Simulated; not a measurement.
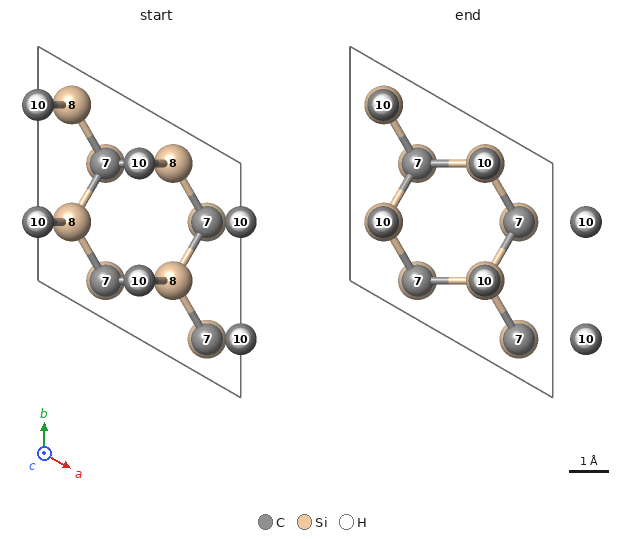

The structure of a slab of composition Si4HC5 (cut from the P6_3mc phase) before (left) and after (right) a constrained relaxation, at one scale.

A ball-and-stick model of the 2 × 2 repeat of the cell, outlined in the plane, without the vacuum, seen along the c axis.

Case: CH put at a bridge C-Si site. The slab is the (0 0 1) face of SiC with CH on it. 4 atoms are held fixed.

All numbers below come from DFT r2SCAN, scalar-relativistic, plane waves, PAW.

Input file:
```yaml
crystal:
  lattice:
    - [3.0751950076, 0.0, 0.0]
    - [-1.5375975038, 2.6631969982, 0.0]
    - [0.0, 0.0, 28.2992617081]
  atoms:
    - { symbol: C, position: [0.3333333333, 0.6666666667, 0.3003611927] }
    - { symbol: Si, position: [0.6666666667, 0.3333333333, 0.3225176516] }
    - { symbol: C, position: [0.6666666667, 0.3333333333, 0.3895537467] }
    - { symbol: Si, position: [0.3333333333, 0.6666666667, 0.4117102056] }
    - { symbol: C, position: [0.3333333333, 0.6666666667, 0.4798620223] }
    - { symbol: Si, position: [0.6666666667, 0.3333333333, 0.5007113628] }
    - { symbol: C, position: [0.6666666667, 0.3333333333, 0.5700235757] }
    - { symbol: Si, position: [0.3333333333, 0.6666666667, 0.5899307787] }
    - { symbol: C, position: [0.0, 0.5, 0.6485895528], spin: 1.0 }
    - { symbol: H, position: [0.0, 0.5, 0.6874598248] }
basis:
  ecutwfc: 500
kpoints:
  mp_grid: { grid: [9, 9, 1] }
hamiltonian:
  xc: r2scan
scf:
  occupations: { method: gaussian, width: 0.05 }
output:
  forces: true
  eigenvalues: true
  populations: true
  write_density: true
  write_potential: true
  elf: true
  volumetric_format: npy
magnetization:
  spin_polarized: true
relax:
  adjacent_minimum: "off"
  f_tol: 0.03
  max_steps: 70
  constraints: [{ sites: [0, 1, 2, 3] }]
efield:
  axis: 3
  dipole_correction: true
  ramp_width: 0.04
```

Launched with:
```bash
dft run input.yaml --threads 2 --pin off --max-ram 5120MiB --backend cpu --events-out ev --progress --plain --runs-dir out
```

Q: What changed between the two?

A: The largest moves, 0.89 Å, are those of C9 and H10. H10 goes at 80° to the normal (+c side). Largest moves by element: H 0.89 Å, C 0.89 Å, Si 0.02 Å. The cell stays as it was. Near-neighbour distances that change, for instance: Si8–C9 1.882 → 1.813 Å, Si6–C7 1.961 → 1.894 Å, Si4–C5 1.929 → 1.892 Å, C7–Si8 1.863 → 1.890 Å. Bond angles that change, for instance: C7–Si8–C9 79.5° → 109.6°, Si8–C9–H10 151.9° → 179.3°, C7–Si8–C9 119.4° → 110.3°. Over 5 accepted moves (6 points after the start) the energy falls by 0.876 eV per cell of the calculation. Largest force component left free by the constraints: 2.6 eV/Å at the start, 0.025 eV/Å at the end. 1 step only repeated the SCF at the same geometry. Cost: 9.6 min on 2 threads of Intel(R) Xeon(R) Platinum 8488C (Sapphire Rapids) (shared host), peak memory 1.3 GiB.

Limits of the set-up: the periodic images lie only 3.1 Å apart, so the values are limited by the cell's size.
